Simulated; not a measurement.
## AlHO2: field-gradient calculation

AlHO2 (Pnma, 16 atoms in the cell), computed with DFT, PBE, plane-wave PAW, default files, scalar-relativistic, frozen cores, no spin polarisation.

The structure derives from an entry of the Crystallography Open Database. Figures and captions count atoms from 1; the log counts them from 0 in places.

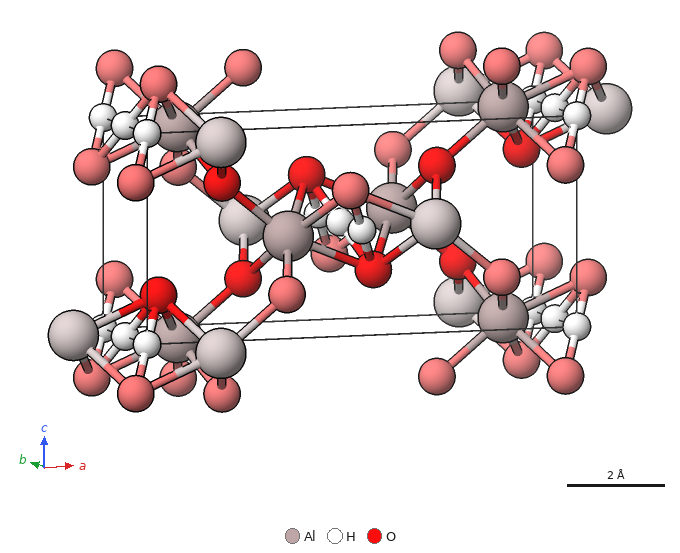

The structure as given in the input (ball-and-stick view of the cell of the calculation, seen slightly off an axis; neighbours outside the cell are drawn fainter).

### The input
```yaml
crystal:
  lattice:
    - [9.39, 0.0, 0.0]
    - [0.0, 2.84, 0.0]
    - [0.0, 0.0, 4.4]
  atoms:
    - { symbol: Al, position: [0.146, 0.75, 0.964] }
    - { symbol: Al, position: [0.854, 0.25, 0.036] }
    - { symbol: Al, position: [0.354, 0.25, 0.464] }
    - { symbol: Al, position: [0.646, 0.75, 0.536] }
    - { symbol: H, position: [0.0, 0.0, 0.0] }
    - { symbol: H, position: [0.0, 0.5, 0.0] }
    - { symbol: H, position: [0.5, 0.0, 0.5] }
    - { symbol: H, position: [0.5, 0.5, 0.5] }
    - { symbol: O, position: [0.8, 0.75, 0.27] }
    - { symbol: O, position: [0.2, 0.25, 0.73] }
    - { symbol: O, position: [0.7, 0.25, 0.77] }
    - { symbol: O, position: [0.3, 0.75, 0.23] }
    - { symbol: O, position: [0.948, 0.75, 0.79] }
    - { symbol: O, position: [0.052, 0.25, 0.21] }
    - { symbol: O, position: [0.552, 0.25, 0.29] }
    - { symbol: O, position: [0.448, 0.75, 0.71] }
kpoints:
  mp_grid: { grid: [3, 8, 5] }
scf:
  occupations: { method: fermi_dirac, width: 0.02 }
hamiltonian:
  xc: pbe
  pseudopotentials: { kind: paw, frozen_core: stored }
output:
  forces: true
  stress: true
  populations: true
  efg:
    quadrupole_moments_barn: { Al: 0.1466, H: 0.00285783, O: -0.02558 }
```

Hardware: 1 thread of Intel Xeon (Sapphire Rapids), 64 GiB of memory available, shared host.

Command:
```bash
dft run input.yaml --threads 1 --pin off --max-ram 3072MiB --backend cpu --events-out ev --progress --plain --runs-dir out
```

### What the program printed
```
Engine: dft, x86_64-unknown-linux-gnu
Pseudopotentials: kind: paw
Pseudopotential: Al, paw, valence charge 3, recommended cutoff 420 eV (normal), Al.paw
Pseudopotential: H, paw, valence charge 1, recommended cutoff 420 eV (normal), H.paw
Pseudopotential: O, paw, valence charge 6, recommended cutoff 420 eV (normal), O.paw
Functional definition: PBE
  parameter kappa = 0.804
  parameter beta = 0.06672455060314922
  exchange = pbe_x(kappa = kappa, mu = beta*pi^2/3)
  correlation = pbe_c(beta = beta)
Crystal: 16 atoms, lattice volume = 117.337 Å³
Basis set: ecut = 420 eV, 2305 PW (Γ), exchange–correlation on 128×40×60 points (8 copies of the dense FFT grid, shifted against one another)
Bands: 48, of which v1, the nominal top of the filled ones, is band 32 counted from 1 (31 counted from 0)
Symmetry: 8 space group operations
Space group: Pnma (ITA 62), of the structure as read, at distance tolerance 4.9e-5 Å
k-points: 30 of 120
Non-local potential: Al, projectors of the file, l = 0: 2, l = 1: 2, l = 2: 1
Non-local potential: H, projectors of the file, l = 0: 2, l = 1: 1
Non-local potential: O, projectors of the file, l = 0: 2, l = 1: 2, l = 2: 1
PAW form: soft (Blöchl's): semilocal exchange-correlation on the pseudo side does not see the compensation charge
PAW one-centre angular grid: Al, 110 points (default); XC on 64 Gauss nodes
PAW one-centre angular grid: H, 110 points (default); XC on 64 Gauss nodes
PAW one-centre angular grid: O, 110 points (default); XC on 64 Gauss nodes
Initial density: superposition of atomic densities (neutral atoms: chi_scale 0, normalization atom), corrected by the library's trained network
Initial wavefunctions: pseudopotential atomic-orbital guess
Functional: x = pbe(κ = 0.804, μ = 0.2195149727645171), c = pbe(β = 0.06672455060314922)
SCF iter   1: F=—  HF=-6754.177192 eV  |F-HF|=—  |Δ(HF+E_count)|=         —  Δρ=1.48e-2  dr2=2.41e-1  ethr=1.77e-3  ⟨swp⟩=6.8  Hψ=7015  notcnv=0  defer=89
preconditioner: auto → Resta (q_TF=auto, 2.466 Å⁻¹)  ε∞=3.4  [insulator: Δε(μ)=4.322 eV  Ē_g=17.556 eV  σ=0.020 eV  W_gap=1.00  n_scr=26 (ndim 8)  ℏωp=27.4 eV  f_vac=0.004  D(μ)=0.00/eV (n_scr^D=0)  ε∞_Penn≈3.4]
SCF iter   2: F=—  HF=-6754.123181 eV  |F-HF|=—  |Δ(HF+E_count)|=   5.40e-2  Δρ=7.05e-3  dr2=6.87e-2  ethr=3.76e-4  ⟨swp⟩=2.0  Hψ=1830  notcnv=0  defer=330
SCF iter   3: F=—  HF=-6754.102659 eV  |F-HF|=—  |Δ(HF+E_count)|=   2.05e-2  Δρ=1.42e-3  dr2=3.91e-3  ethr=1.07e-4  ⟨swp⟩=2.3  Hψ=2016  notcnv=0  defer=330
SCF iter   4: F=—  HF=-6754.101561 eV  |F-HF|=—  |Δ(HF+E_count)|=   1.10e-3  Δρ=5.25e-4  dr2=3.35e-4  ethr=6.10e-6  ⟨swp⟩=2.4  Hψ=2336  notcnv=0  defer=330
SCF iter   5: F=—  HF=-6754.101506 eV  |F-HF|=—  |Δ(HF+E_count)|=   5.45e-5  Δρ=1.18e-4  dr2=1.53e-5  ethr=5.23e-7  ⟨swp⟩=2.2  Hψ=2021  notcnv=0  defer=330
SCF iter   6: F=—  HF=-6754.101533 eV  |F-HF|=—  |Δ(HF+E_count)|=   2.65e-5  Δρ=3.26e-5  dr2=9.88e-7  ethr=2.40e-8  ⟨swp⟩=2.1  Hψ=2028  notcnv=0  defer=330
SCF iter   7: F=-6754.101533 eV  HF=-6754.101533 eV  |F-HF|=4.23e-9  |Δ(HF+E_count)|=   9.43e-8  Δρ=8.81e-6  dr2=6.95e-8  ethr=1.56e-10  ⟨swp⟩=14.7  Hψ=8601  notcnv=0
SCF 1 converged in 7 iterations: F = -6754.101533 eV  dr2 = 6.95e-8
  greatest PAW one-centre occupation: 0.879 electrons in one spin orbital (limit 2), on the O atom at site 15 (counted from 0), in its partial waves of l = 0
```

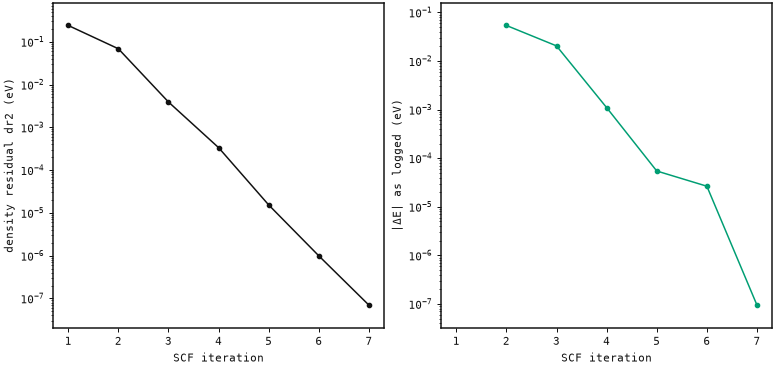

Convergence of the self-consistent field: density residual dr2 and size of the energy change against the SCF iteration. The residual falls at every step.

```
SCF converged after 7 iterations
Free energy (F): -6754.101533 eV
Harris-Foulkes:  -6754.101533 eV  (|F-HF|=4.23e-9)
Internal energy: -6754.101533 eV  (E = F + TS)
E sigma→0 (E₀):  -6754.101533 eV
Fermi energy:    8.937225 eV
--- Per-component energies (eV) ---
  E_band       = -68.662476
  E_kinetic    = 1601.054674
  E_local      = -2958.858033  (includes V_loc(G=0)·N_el)
  E_nonlocal   = 429.425426
  E_hartree    = 1051.861232
  E_xc         = -802.023983
  E_vxc        = -938.192095  (∫ρ·V_xc dr)
  E_paw        = -3138.834867  (= ΣΔE_a)
  E_vpaw       = -305.824533  (= ΣTr[D̂ρ^β])
  E_aug_tail   = 0.014976  (compensation charges beyond the density's cutoff)
  E_ewald      = -2936.740957
  E_smearing   = -0.000000  (= −TS)
  E_closure    = 0.000000  (closes the sum)
  Σ components = -6754.101533   (vs F -6754.101533, Δ=0.00e0)
--- Forces (eV/Å), atoms counted from 1 ---
  atom   1  Al     9.09436919     0.00000000    -1.38997051
  atom   2  Al    -9.09436919     0.00000000     1.38997051
  atom   3  Al    -9.09436919     0.00000000    -1.38997051
  atom   4  Al     9.09436919     0.00000000     1.38997051
  atom   5  H     -0.00000000     0.00000000     0.00000000
  atom   6  H      0.00000000    -0.00000000     0.00000000
  atom   7  H      0.00000000    -0.00000000     0.00000000
  atom   8  H     -0.00000000    -0.00000000    -0.00000000
  atom   9  O     -0.21756638     0.00000000    -0.48375476
  atom  10  O      0.21756638     0.00000000     0.48375476
  atom  11  O      0.21756638     0.00000000    -0.48375476
  atom  12  O     -0.21756638     0.00000000     0.48375476
  atom  13  O      1.63937842     0.00000000     2.03941878
  atom  14  O     -1.63937842     0.00000000    -2.03941878
  atom  15  O     -1.63937842     0.00000000     2.03941878
  atom  16  O      1.63937842     0.00000000    -2.03941878
  max |Σ_I F_I| component: 8.88e-16 eV/Å
--- Stress (GPa, compression-positive) ---
       54.742611       0.000000       0.000000
        0.000000      22.508655       0.000000
        0.000000       0.000000      -4.573452
  P = ⅓ Tr σ = 24.2259 GPa (242.259 kbar)
--- PAW observables at the nuclei: V_zz in 10²¹ V/m², potentials from the cell's mean, atoms counted from 1 ---
  atom   1  Al V_zz =    -1.289599   η = 0.3341   by run symmetry: allowed   C_q = -4.5713 MHz
            electrostatic potential = -1229.248210 V   contact ρ = none
  atom   2  Al V_zz =    -1.289599   η = 0.3341   by run symmetry: allowed   C_q = -4.5713 MHz
            electrostatic potential = -1229.248210 V   contact ρ = none
  atom   3  Al V_zz =    -1.289599   η = 0.3341   by run symmetry: allowed   C_q = -4.5713 MHz
            electrostatic potential = -1229.248210 V   contact ρ = none
  atom   4  Al V_zz =    -1.289599   η = 0.3341   by run symmetry: allowed   C_q = -4.5713 MHz
            electrostatic potential = -1229.248210 V   contact ρ = none
  atom   5  H  V_zz =    +2.552520   η = 0.3027   by run symmetry: allowed   C_q = +0.1764 MHz
            electrostatic potential = -36.519805 V   contact ρ = none
  atom   6  H  V_zz =    +2.552520   η = 0.3027   by run symmetry: allowed   C_q = +0.1764 MHz
            electrostatic potential = -36.519805 V   contact ρ = none
  atom   7  H  V_zz =    +2.552520   η = 0.3027   by run symmetry: allowed   C_q = +0.1764 MHz
            electrostatic potential = -36.519805 V   contact ρ = none
  atom   8  H  V_zz =    +2.552520   η = 0.3027   by run symmetry: allowed   C_q = +0.1764 MHz
            electrostatic potential = -36.519805 V   contact ρ = none
  atom   9  O  V_zz =    -6.351187   η = 0.4287   by run symmetry: allowed   C_q = +3.9283 MHz
            electrostatic potential = -624.203821 V   contact ρ = none
  atom  10  O  V_zz =    -6.351187   η = 0.4287   by run symmetry: allowed   C_q = +3.9283 MHz
            electrostatic potential = -624.203821 V   contact ρ = none
  atom  11  O  V_zz =    -6.351187   η = 0.4287   by run symmetry: allowed   C_q = +3.9283 MHz
            electrostatic potential = -624.203821 V   contact ρ = none
  atom  12  O  V_zz =    -6.351187   η = 0.4287   by run symmetry: allowed   C_q = +3.9283 MHz
            electrostatic potential = -624.203821 V   contact ρ = none
  atom  13  O  V_zz =   -10.233122   η = 0.3345   by run symmetry: allowed   C_q = +6.3294 MHz
            electrostatic potential = -621.178238 V   contact ρ = none
  atom  14  O  V_zz =   -10.233122   η = 0.3345   by run symmetry: allowed   C_q = +6.3294 MHz
            electrostatic potential = -621.178238 V   contact ρ = none
  atom  15  O  V_zz =   -10.233122   η = 0.3345   by run symmetry: allowed   C_q = +6.3294 MHz
            electrostatic potential = -621.178238 V   contact ρ = none
  atom  16  O  V_zz =   -10.233122   η = 0.3345   by run symmetry: allowed   C_q = +6.3294 MHz
            electrostatic potential = -621.178238 V   contact ρ = none
--- Band table (eV; the first three rows and the last of 30) ---
  k-point 0: bands = ["-16.4202", "-16.3442", "-12.6248", "-12.4747", "-10.8443", "-10.6915", "-9.7374", "-9.6385", "-2.3352", "-2.2982", "-0.7457", "-0.5799", "-0.5466", "0.9128", "1.0223", "1.8623", "2.3018", "2.6007", "3.3451", "3.3641", "3.3808", "4.2001", "4.2325", "4.5651", "4.6434", "4.9479", "5.0416", "5.8374", "5.8497", "5.9287", "6.5816", "6.9917", "10.8817", "12.0596", "13.3999", "13.7124", "14.5476", "14.6778", "15.2077", "15.2144", "15.5965", "17.2154", "17.5721", "18.1265", "18.8727", "19.5497", "19.7138", "20.0475"]
  k-point 1: bands = ["-16.3886", "-16.3264", "-12.6317", "-12.5210", "-10.8142", "-10.5835", "-9.8842", "-9.7676", "-2.2507", "-2.2068", "-0.6725", "-0.5598", "-0.5331", "0.5306", "1.1098", "1.8409", "2.6651", "2.8456", "3.2581", "3.3352", "3.3468", "3.8965", "4.0225", "4.6739", "5.0035", "5.1280", "5.2731", "5.7286", "5.7754", "5.8826", "6.2800", "6.8093", "11.2611", "12.0407", "13.4487", "13.6398", "14.5978", "14.7068", "14.9917", "15.3347", "15.8956", "17.1713", "17.8384", "17.9773", "18.9472", "18.9867", "19.9167", "20.0889"]
  k-point 2: bands = ["-16.3285", "-16.3044", "-12.6427", "-12.6067", "-10.6141", "-10.3471", "-10.2440", "-10.0511", "-2.1283", "-2.1130", "-0.5234", "-0.5130", "-0.3864", "0.0259", "1.5500", "1.7038", "2.4656", "2.8614", "3.2871", "3.2902", "3.6876", "3.8325", "4.2067", "4.5398", "5.1935", "5.3310", "5.4739", "5.5742", "5.7565", "5.9233", "6.0770", "6.2710", "11.7711", "11.9983", "13.5054", "13.5453", "14.6920", "14.7367", "15.1165", "15.4145", "16.3433", "16.7860", "17.8878", "17.9824", "19.0032", "19.0905", "19.6424", "20.1270"]
  k-point 29: bands = ["-14.0175", "-14.0175", "-14.0138", "-14.0138", "-9.7624", "-9.7624", "-9.7598", "-9.7598", "-3.2767", "-3.2767", "-3.2109", "-3.2109", "0.5740", "0.5740", "0.9170", "0.9170", "2.3404", "2.3404", "2.7021", "2.7021", "2.8701", "2.8701", "3.3823", "3.3823", "4.5063", "4.5063", "4.6470", "4.6470", "6.1126", "6.1126", "6.2306", "6.2306", "13.0274", "13.0274", "13.1197", "13.1197", "15.6749", "15.6749", "16.2420", "16.2420", "17.8543", "17.8543", "18.2273", "18.2273", "19.4354", "19.4354", "19.9343", "19.9343"]
--- Löwdin populations: 16 sites ---
  site symbol       q [e]
     0     Al      1.6772
     1     Al      1.6772
     2     Al      1.6772
     3     Al      1.6772
     4      H      0.7874
     5      H      0.7874
     6      H      0.7874
     7      H      0.7874
     8      O      6.8402
     9      O      6.8402
    10      O      6.8402
    11      O      6.8402
    12      O      6.5497
    13      O      6.5497
    14      O      6.5497
    15      O      6.5497
  spilling = 0.009094 (of n_electrons = 64.000000)
```

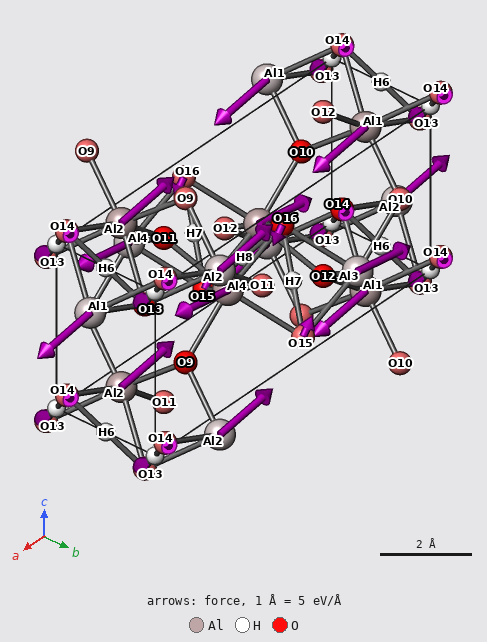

Forces on the atoms as pink arrows (ball-and-stick view of the cell of the calculation, seen at an oblique angle; neighbours outside the cell are drawn fainter; atoms are numbered from 1 in the order of the input); the smallest are left out. The largest act on all 4 Al atoms (9.20 eV/Å). The geometry is not a stationary point of this energy.

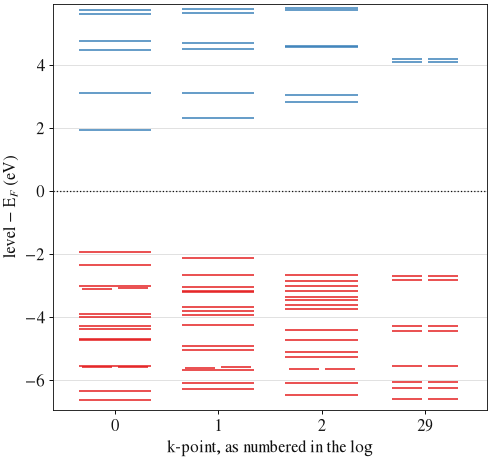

Kohn–Sham levels near the Fermi level (dotted) at the few k-points that the log prints; levels within 0.02 eV of each other stand side by side. Among these points the highest filled and lowest empty levels are 3.89 eV apart, which is the gap on the mesh.

### Results in brief

```json
{"quantity": "outcome", "value": "converged"}
{"quantity": "space group (tolerance 0.01 Å)", "value": "Pnma (62)"}
{"quantity": "electrons treated", "value": "64"}
{"quantity": "free energy", "value": "−6754.1015 eV"}
{"quantity": "Fermi energy", "value": "8.937 eV"}
{"quantity": "gap on the k-point mesh", "value": "3.89 eV"}
{"quantity": "pressure", "value": "24.23 GPa"}
{"quantity": "field gradient V_zz (10²¹ V/m²)", "value": "Al −1.29, Al −1.29, Al −1.29, Al −1.29, H 2.55, H 2.55, H 2.55, H 2.55 (the first 8 of 16 sites)"}
{"quantity": "largest force (length of the vector), held atoms and coordinates included", "value": "9.200 eV/Å"}
{"quantity": "wall time", "value": "9.4 s"}
{"quantity": "peak memory", "value": "0.47 GiB"}
```

### Remarks

The source structure is a doubtful database entry.
